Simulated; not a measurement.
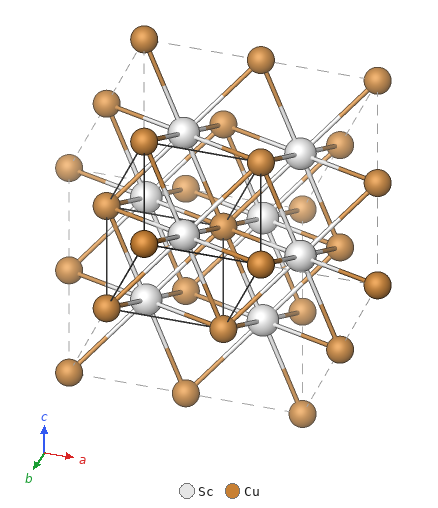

Structure drawing (ball-and-stick), viewed from a general direction. 2×2×2 cells are drawn; the solid outline is the conventional unit cell. Cell: a = 3.256 Å, b = 3.256 Å, c = 3.256 Å, α = 90.00°, β = 90.00°, γ = 90.00°.

Characterise what is shown.

The material is ScCu. It belongs to space group Pm-3m (No. 221) and has a primitive cubic lattice. Type of structure: caesium chloride (CsCl, B2) type. Counting shared atoms by their share gives 1 Sc, 1 Cu, or 2 atoms. The Sc atoms are each bonded to eight Cu in a cubic arrangement at about 2.8 Å. Each Cu atom is coordinated by eight Sc in a cubic arrangement at about 2.8 Å. The bonds build a three-dimensional framework.

It goes back to a structure as deposited in the Crystallography Open Database. Earlier steps of the study may have refined or changed the cell and positions. It went into a calculation with the program.

Run time: a run of the PBE single point behind this (2 atoms in its input) took 1.2 s on one thread of Arm Neoverse V1. The host was shared, so the time is rough. The program was a development build.
